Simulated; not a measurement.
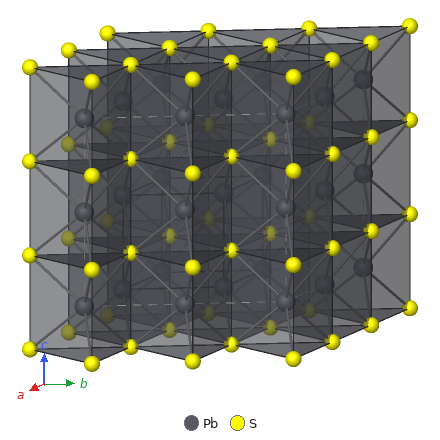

Polyhedra are drawn about Pb (bonds: Pb–S below 3.4 Å); other atoms are plain spheres.

The compound is PbS (space group P-6m2, No. 187), taken as the geometry relaxed with DFT PBE+D3(BJ), scalar-relativistic, plane waves, PAW.

Q: What figure surrounds each Pb atom, and what does it share with the other drawn polyhedra?

A: Pb: PbS6 trigonal prism, sharing corners with twelve neighbours, edges with six neighbours and faces with two neighbours.

Q: What is the connectivity of the polyhedra: isolated, groups, chains, layers or framework?

A: They form a three-dimensional framework of corner-, edge- and face-sharing trigonal prisms.

Timing: the PBE+D3(BJ) cell relaxation behind this (2 atoms in its input) needed 58 s of wall time on one thread of Arm Neoverse V2. The host was shared with other jobs. The program was a development build.
